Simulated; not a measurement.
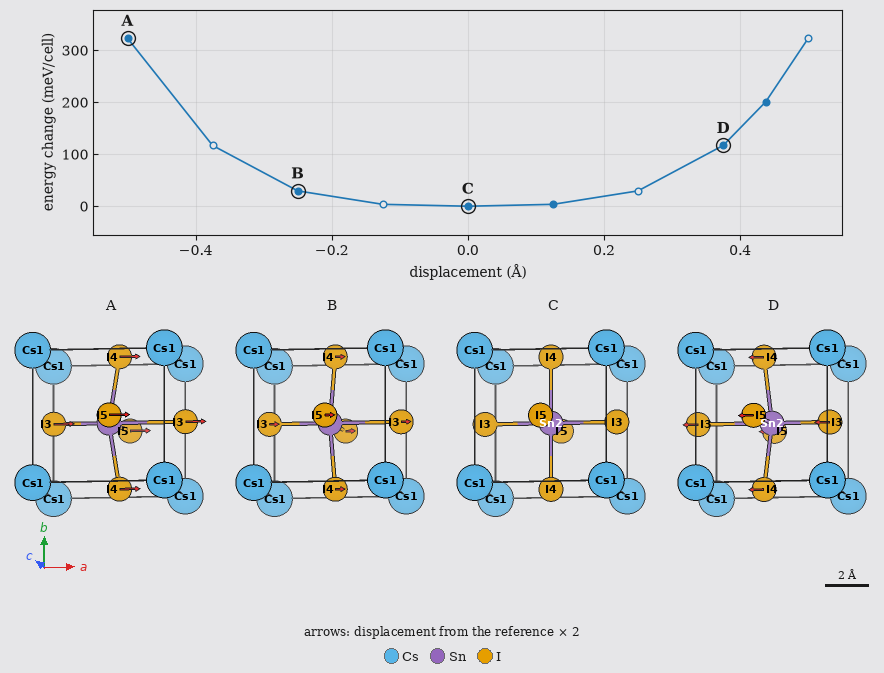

Crystalline CsSnI3 (Pm-3m): the whole I sublattice is shifted rigidly, towards the nearest copy of atom 2 (Sn) at 3.103 Å, all else fixed. The lettered frames are marked on the plot. Hollow markers are points alike by symmetry, not computed again. A ball-and-stick model of the cell of the calculation, seen along the c axis, with a slight tilt. Red arrows: displacements from the reference.

Computed with DFT PBEsol, scalar-relativistic, plane waves, PAW. (plane-wave cutoff 420 eV; k-point mesh 6 × 6 × 6; occupations gaussian; smearing width 0.03 eV; no spin polarisation). Energies (free energies at the smearing named) are counted from the cell as listed in its source, which wasn't relaxed.

> What does the scan show?

Of the computed points the lowest is at the displacement 0.00 Å, 0 meV/cell. At the ends of the scan the energy is 323 meV/cell (−0.50 Å) and 323 meV/cell (0.50 Å). The well is symmetric. At the highest point the shortest interatomic distance is 2.60 Å, against 3.10 Å in the reference. The distortion takes the space group from Pm-3m to P4mm.

Cost: 6 of the runs behind this (PBEsol single point; inputs of 5 atoms) took 19 to 55 s of wall time each (median 39 s), on one thread of Arm Neoverse V1 or Arm Neoverse V2. Launch command: `dft run input.yaml --threads 1 --pin off --max-ram 2560MiB --backend cpu --events-out ev --progress --plain --runs-dir out`. The hosts were shared, and the program was a development build.
